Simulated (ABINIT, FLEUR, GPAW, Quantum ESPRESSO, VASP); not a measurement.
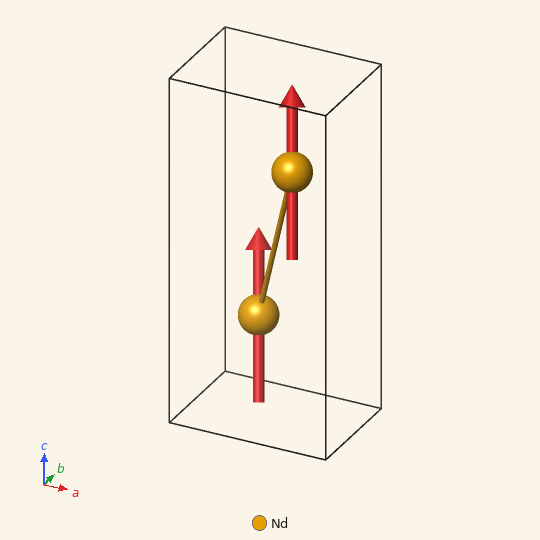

Nd, hexagonal close-packed (Mg type), space group P6₃/mmc (No. 194), a = 3.657 Å, b = 3.657 Å, c = 5.902 Å, α = 90.00°, β = 90.00°, γ = 120.00°. The run's cell of 2 atoms, with the site moments from GPAW (PAW data 1.2.1) as arrows (above 0.25 μB; red up, blue down). The cell is a structure as deposited in the Crystallography Open Database. This isn't the form of Nd at room conditions, which is double hcp.

One fixed geometry in five programs or potential sets. Alike in all runs: functional PBE; k mesh 8 × 8 × 5 on the run's cell of 2 atoms; occupations fermi-dirac, width 0.05 eV; collinear spin, ferromagnetic start; no spin-orbit coupling. All runs are metallic. A dash marks a pressure that wasn't computed or isn't reliable.

| program | pressure (GPa) | net moment (μB per cell of 2) |
| --- | --- | --- |
| GPAW (PAW data 1.2.1) | -0.7 | 8.20 |
| VASP (PBE potentials, release 64 Nd) | 0.4 | 8.23 |
| ABINIT (JTH PAW PBE v2.0) | 0.1 | 8.16 |
| FLEUR (all-electron) | - | 8.13 |
| Quantum ESPRESSO (SSSP 1.3 efficiency) | ? | ? |

> What does Quantum ESPRESSO (SSSP 1.3 efficiency) give?

A pressure of 0.3 GPa and a moment of 8.17 μB. The other rows span -0.7 to 0.4 GPa and 8.13 to 8.23 μB.

> Is this cell larger or smaller than the equilibrium cell of this functional?

The pressures reach from -0.7 to 0.4 GPa, across zero or close to it, so the programs don't settle the sign.

Plane-wave pressures hold the error of each finite cutoff. Each run keeps the magnetic state that it reached from a ferromagnetic start.

Notes on single rows: GPAW (PAW data 1.2.1): one-centre terms of the f shell are cut off.

Caveat: semilocal functionals without U treat localised f shells poorly, and where the shell is open runs can settle in different occupations.

Wall times with 2 atoms in the input: PBE single point in Quantum ESPRESSO, 4.7 min on 2 MPI ranks. The hosts were shared, so the times are rough. Quantum ESPRESSO was version 7.5.
